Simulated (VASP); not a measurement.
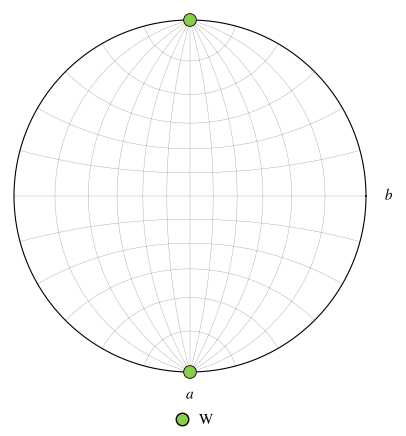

Crystal: WO3, a cell listed in the Materials Project, as set up for an electronic-structure calculation. Directions from one oxygen atom at (1/2, 0, 0) to its bonded neighbours, in stereographic projection down c (filled: above the plane of the page or in it, open: below). All values are computed from the atomic coordinates in the standard setting (tolerance 0.002 Å).

Neighbours are counted up to 2.44 Å for W.

```
CELL_PARAMETERS angstrom
3.80620 0.00000 0.00000
0.00000 3.80620 0.00000
0.00000 0.00000 3.80620
ATOMIC_POSITIONS crystal
W 0.00000 0.00000 0.00000
O 0.50000 0.00000 0.00000
O 0.00000 0.50000 0.00000
O 0.00000 0.00000 0.50000
```

How many neighbours are there, and at what angles?

2: 2 W at 1.90 Å. Angles between bonds: 180° (1×).

What is the site's symmetry in the crystal?

Point group 4/mmm (D4h), order 16: one fourfold axis, four twofold axes, five mirror planes, an inversion centre. In No. 221, Pm-3m this is Wyckoff position 3d.

Cost: the PBEsol single point behind this (4 atoms in its input) needed 13 s of wall time on one MPI rank of Intel Xeon Platinum 8488C (Sapphire Rapids). Launch command: `mpirun -np 1 vasp_std > vasp.out`. The host was shared, so the time is rough.
